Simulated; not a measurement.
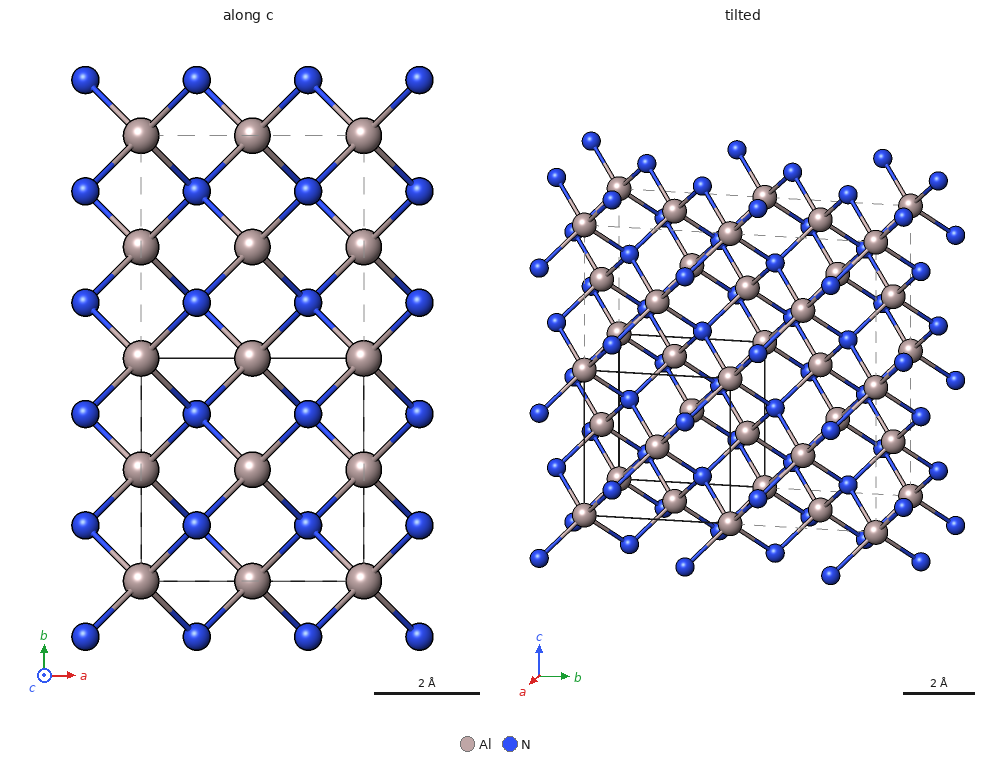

Ball-and-stick drawing of the structure, looking along the c axis and slightly off an axis. A 1×2×2 array of cells is drawn; the conventional unit cell has the solid edges. Some neighbours outside the box are added.

AlN, space group F-43m (No. 216), a = 4.28 Å, b = 4.28 Å, c = 4.28 Å, α = 90.00°, β = 90.00°, γ = 90.00°.

Calculation details: DFT PBE, scalar-relativistic, plane waves, PAW; wavefunction cutoff 420 eV, k-points about 0.25 Å⁻¹ apart, no spin polarisation.

Q: How large a gap does the method give, if there is one?

A: An insulator at this level, with a gap of 3.36 eV on the k-mesh (the true edges may lie between mesh points, so the gap can be somewhat smaller).

Q: How strongly do the electrons screen (ε∞)?

A: ε∞ averages 4.5.

Origin of the cell: a structure listed in the Materials Project. The cell was then strained or its atoms displaced on purpose. The program was used for an electronic-structure calculation on it.

Cost: the PBE phonon run behind this took 18 s of wall time on one thread of Intel Xeon Platinum 8488C (Sapphire Rapids), with a peak memory of 0.5 GiB. The host was shared, so the time is rough. The program was a development build.
